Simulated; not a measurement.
Consider TiGe2 (slab).

Input file:

```
crystal:
  lattice:
    - [5.029440576, 0.0, 0.0]
    - [1.2389056906, 4.7821513988, 0.0]
    - [0.0, 0.0, 25.6247897008]
  atoms:
    - { symbol: Ge, position: [0.261645928, 0.9378266184, 0.2926853288] }
    - { symbol: Ti, position: [0.7936205084, 0.8080231529, 0.3049995534] }
    - { symbol: Ti, position: [0.3914940112, 0.4106975372, 0.34269313] }
    - { symbol: Ge, position: [0.9234685916, 0.2808940718, 0.3550073546] }
    - { symbol: Ge, position: [0.5213420944, 0.8835684561, 0.3927009312] }
    - { symbol: Ge, position: [0.0552664364, 0.7458497713, 0.4057660586] }
    - { symbol: Ge, position: [0.6531399392, 0.3485241556, 0.4434596351] }
    - { symbol: Ti, position: [0.1851145196, 0.2187206902, 0.4557738597] }
    - { symbol: Ti, position: [0.7829880224, 0.8213950745, 0.4934674363] }
    - { symbol: Ge, position: [0.3149626028, 0.6915916091, 0.5057816609] }
    - { symbol: Ge, position: [0.9128361056, 0.2942659934, 0.5434752375] }
    - { symbol: Ge, position: [0.4467604476, 0.1565473086, 0.5565403649] }
    - { symbol: Ge, position: [0.0446339504, 0.7592216929, 0.5942339414] }
    - { symbol: Ti, position: [0.5766085308, 0.6294182274, 0.606548166] }
    - { symbol: Ti, position: [0.1744820336, 0.2320926117, 0.6442417426] }
    - { symbol: Ge, position: [0.706456614, 0.1022891463, 0.6565559672] }
    - { symbol: Ge, position: [0.3043301168, 0.7049635306, 0.6942495438] }
    - { symbol: Ge, position: [0.8382544588, 0.5672448458, 0.7073146712] }
basis:
  ecutwfc: 420
kpoints:
  mp_grid: { grid: [7, 7, 1] }
hamiltonian:
  xc: pbesol
scf:
  occupations: { method: gaussian, width: 0.1 }
output:
  forces: true
  stress: true
  eigenvalues: true
  write_density: true
  write_potential: true
  elf: true
  volumetric_format: npy
efield:
  axis: 3
  dipole_correction: true
  ramp_width: 0.04
```

Launched as:

```sh
dft run input.yaml --threads 2 --pin off --max-ram 5120MiB --backend cpu --events-out ev --progress --plain --runs-dir out
```

Not relaxed (largest force component 1.2 eV/Å); computed without spin polarisation.

Theory: DFT PBEsol, scalar-relativistic, plane waves, PAW.

What will maps of the valence pseudo-density and electron localisation function show?

Ti–Ge (2.61 Å): the density is about 0.32 e/Å³ at the midpoint; the ELF is about 0.40 at the midpoint.

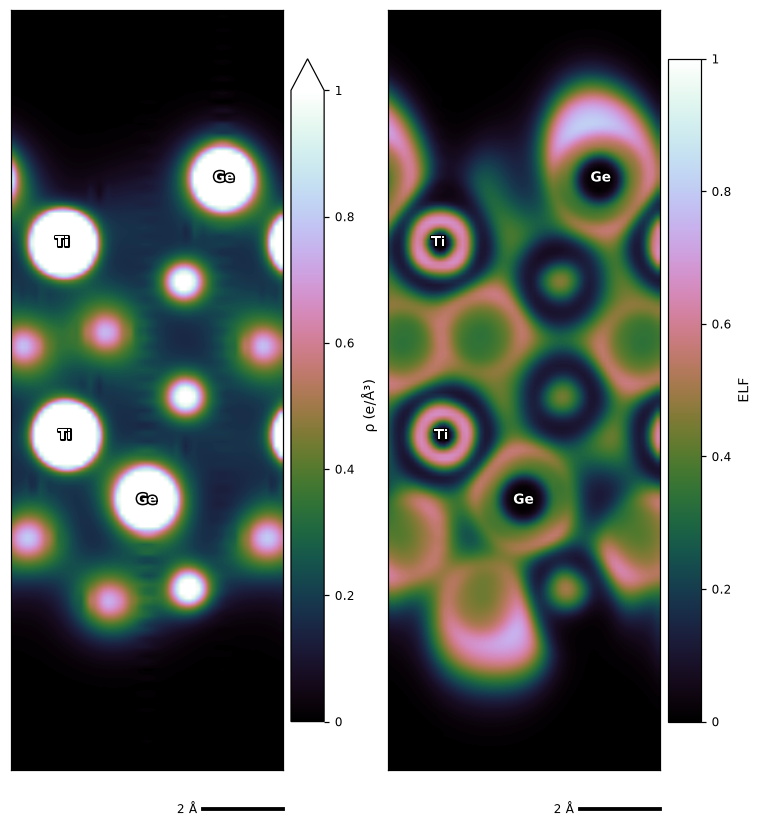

Computed valence pseudo-density and electron localisation function on the (110) plane of the calculation cell, a cut from vacuum to vacuum, in this order. Atoms just off the plane (Ge, 0.8 Å away and Ti, 0.8 Å away) can leave unmarked features too.

Core electrons are frozen (PAW), and the valence fields are smoothed inside the atomic spheres.

The PBEsol single point behind this (18 atoms in its input) took 2.9 min (wall time) on 2 threads of Intel Xeon Platinum 8175M (Skylake/Cascade Lake), with a peak memory of 2.3 GiB. The host was shared, so the time is rough. The program was a development build.
